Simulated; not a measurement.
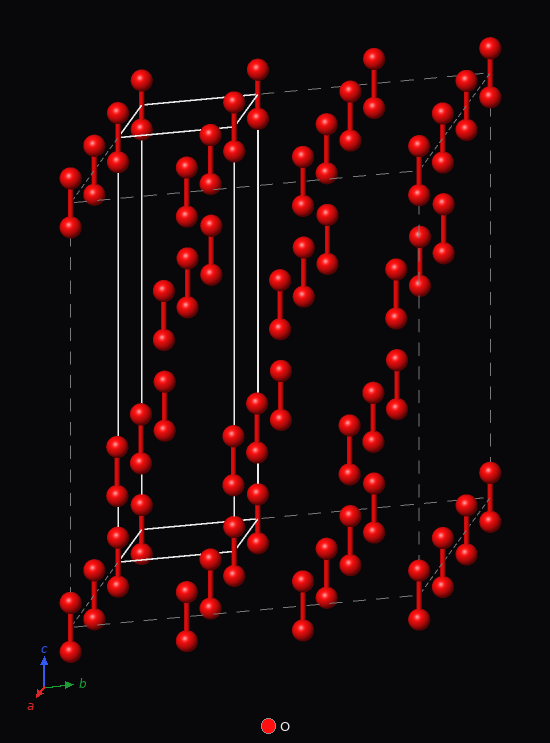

View slightly off an axis, drawn as a ball-and-stick model. The conventional unit cell (solid box) is repeated to 3×3×1 cells. Finite groups of bonded atoms are drawn whole.

Describe the crystal.

- The element is oxygen.
- The structure has R-3m (No. 166) symmetry and a rhombohedral (trigonal R) lattice.
- The cell holds six atoms.
- O is coordinated by one O.
- The bonds build separate O2 groups.

Its origin is a structure as deposited in the Crystallography Open Database. Later steps of the study changed the cell or its atoms. It was set up as input for a calculation with the program.

The PBEsol dynamics run behind this (16 atoms in its input) was stopped at its time limit after 2.6 min of wall time on 4 threads (processor not recorded). The program was a development build.
